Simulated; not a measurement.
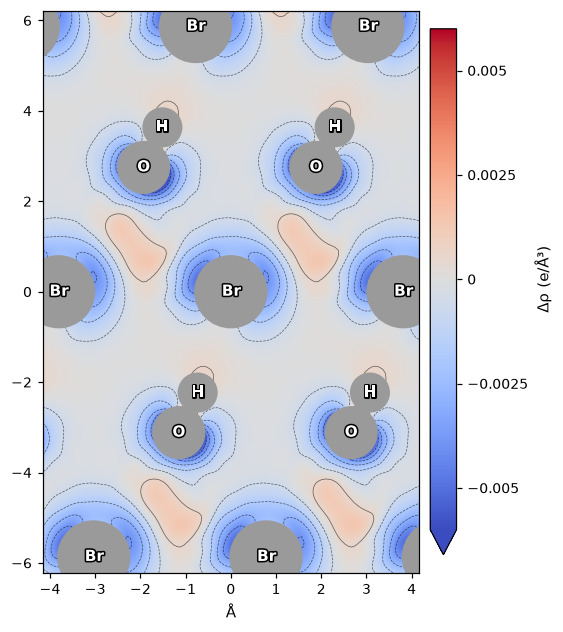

CoH$_{4}$Br$_{2}$O$_{2}$: difference of two self-consistent densities at the same geometry, ρ(PBE) − ρ(PBE+U), on the (110) plane of the conventional cell. Grey discs cover the cores, where the PAW densities can't be compared. Cores are masked to 0.8 Å (Co), 0.4 Å (H), 0.8 Å (Br) and 0.6 Å (O).

Space group C2/m; spin-polarised. The cell comes from a database of computed structures, not from a measurement.

Both runs: unnamed code, scalar-relativistic, plane waves and PAW, same cutoff, k-points and PAW files (made with PBE). Effective U: 3.3 eV on Co d.

```
Co H Br O
1.0
     7.97285    0.00000    0.00000
     0.00000    8.74759    0.00000
    -0.74568    0.00000    3.73755
Co H Br O
2 8 4 4
Direct
  0.00000 0.00000 0.00000
  0.50000 0.50000 0.00000
  0.41267 0.20173 0.85562
  0.91267 0.70173 0.85562
  0.08733 0.70173 0.14438
  0.58733 0.20173 0.14438
  0.41267 0.79827 0.85562
  0.91267 0.29827 0.85562
  0.08733 0.29827 0.14438
  0.58733 0.79827 0.14438
  0.26277 0.50000 0.40874
  0.76277 0.00000 0.40874
  0.23723 0.00000 0.59126
  0.73723 0.50000 0.59126
  0.00000 0.23207 0.00000
  0.50000 0.73207 0.00000
  0.00000 0.76793 0.00000
  0.50000 0.26793 0.00000
```

**How does the change of level move the electrons?**

Against PBE+U, and outside the masked cores, the largest gain lies at the edge of the masked core of Co, and the largest loss lies at the edge of the masked core of Co.
Bader charges are Co +1.21, H +0.59, Br −0.60 and O −1.20 e with PBE+U and Co +1.14, H +0.59, Br −0.57 and O −1.18 e with PBE.
At this volume the pressure is 0 GPa with PBE+U and 0 GPa with PBE.
The gap on the mesh is 2.34 eV with PBE+U and 0.51 eV with PBE.
The integrated |spin density| goes from 3.0 to 3.0 μB in the cell of the calculation.

Run times: 2.2 min (PBE) and 2.6 min (base cell), on 2 threads of Arm Neoverse V1 (shared host).
